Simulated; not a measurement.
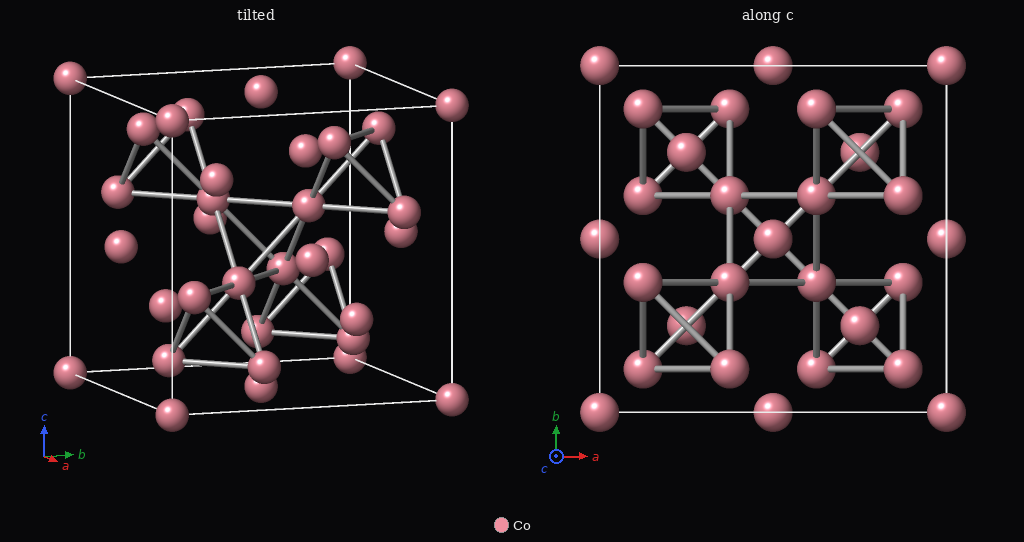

The crystal in a ball-and-stick representation, seen slightly off an axis and along the c axis. Atoms at the boundary of the conventional unit cell (the box) are drawn once for each face, edge or corner they touch.

Cell constants: a = 6.41 Å, b = 6.41 Å, c = 6.41 Å, α = 90.00°, β = 90.00°, γ = 90.00°.

Q: How many atoms count towards one cell?

A: 24 (cobalt), counting shared atoms by their share.

Q: Give the crystal system and centring.

A: Face-centred cubic.

Q: Describe the bonded network.

A: The bonds build a three-dimensional framework; some Co atoms get no bond from the drawing's distance rule.

It goes back to a structure listed in the Materials Project. It is drawn as it came out of a relaxation with DFT PBEsol, scalar-relativistic, plane waves, PAW.

Run time: a run of the PBEsol cell relaxation behind this (6 atoms in its input) took 2.9 min of wall time on one thread of Arm Neoverse V2, with a peak memory of 0.61 GiB. The host was shared, and the program was a development build.
